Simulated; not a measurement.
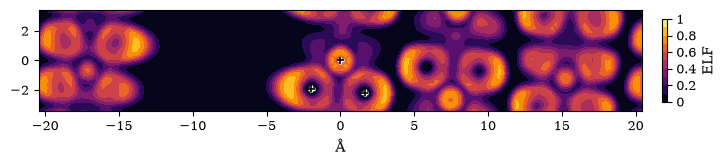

The ELF on a plane through atoms (crosses mark nuclei in the plane).

The calculation used Kohn-Sham DFT of a periodic cell, PBE, built-in PAW.

Candidates:
A. TiO2, a = 4.76 Å, b = 4.82 Å, c = 5.04 Å, α = 90.00°, β = 99.76°, γ = 90.00°. Space group P2₁/c; a cell that goes back to a database of computed crystals (as listed there, or changed since), not necessarily the ambient phase; computed pressure about 10 GPa in this cell.
B. Te2Mo, a = 3.56 Å, b = 3.56 Å, c = 40.00 Å, α = 90.00°, β = 90.00°, γ = 120.00°. Space group P-3m1; a cell that goes back to a database of computed crystals (as listed there, or changed since), not necessarily the ambient phase.

> Which system is this?

Candidate B: Te2Mo on the (111) plane of the conventional cell, which holds Te and Mo. Te–Mo (2.74 Å): the ELF peaks at about 0.65 in the valence shell of Te, 1.2 Å from its nucleus, and is about 0.55 at the midpoint.

Wall-clock times with 12 atoms in the input: PBE single point, 6.5 s on 4 threads of Arm Neoverse V1; PBE cell relaxation, 90 s on 4 threads of Arm Neoverse V2. This isn't a like-for-like benchmark. The hosts were shared, and the program was a development build.
